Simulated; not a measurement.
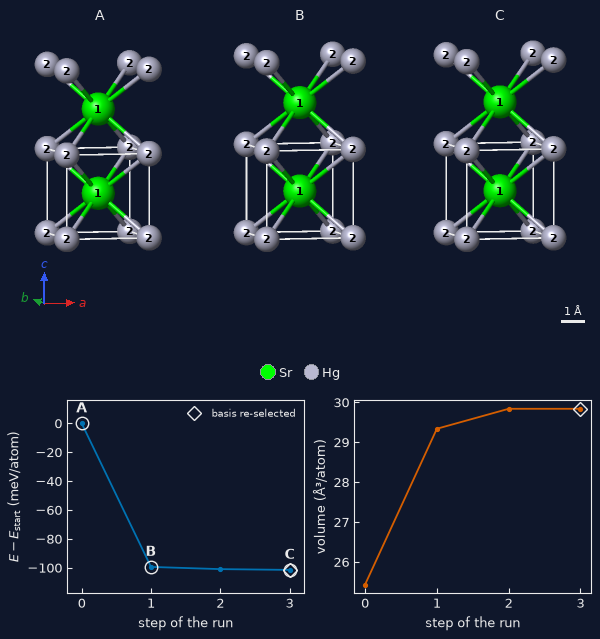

Frames of a relaxation of solid SrHg (a generated structure, set up in Pm-3m) (coarse preliminary run), marked on the history of the run. A ball-and-stick model of the cell of the calculation, repeated 1 × 1 × 2 with one cell outlined, seen from a free direction.

Case: Y → Sr on all its sites, cell and atoms relaxed.

Theory: DFT PBEsol, scalar-relativistic, plane waves, PAW. Set-up: plane-wave cutoff 420 eV; k-point mesh 6 × 6 × 6; occupations gaussian; smearing width 0.1 eV; no spin polarisation; cell and atoms relaxed; force threshold 0.05 eV/Å; at most 60 steps.

What happens along the run?

Over 2 accepted moves (3 points after the start) the energy falls by 101 meV per atom. All forces vanish by symmetry, so only the cell relaxes. The pressure goes from 8.32 to 0.22 GPa. The SCF was repeated once at an unchanged geometry on a basis and grid sized afresh for the cell, which shifted the energy by 0.5 meV per atom at most. The atoms keep their places relative to the cell (all moves are under 0.005 Å). The drawn cell changes as follows: a = b = c 3.705 → 3.908 Å (+5.5 %); the volume changes by +17.3 %. Among the contacts that change: Sr1–Hg2 3.209 → 3.384 Å. The space group stays Pm-3m (No. 221). From step 0 to 1: volume +15.3 %, energy −99.4 meV per atom. From step 1 to 3: volume +1.7 %, energy −2.1 meV per atom.

Cost: the PBEsol cell relaxation behind this (2 atoms in its input) took 5.8 s (wall time) on one thread of Arm Neoverse V1, with a peak memory of 0.31 GiB. The command was `dft run input.yaml --threads 1 --pin off --max-ram 2560MiB --backend cpu --events-out ev --progress --plain --runs-dir out`. The host was shared, and the program was a development build.
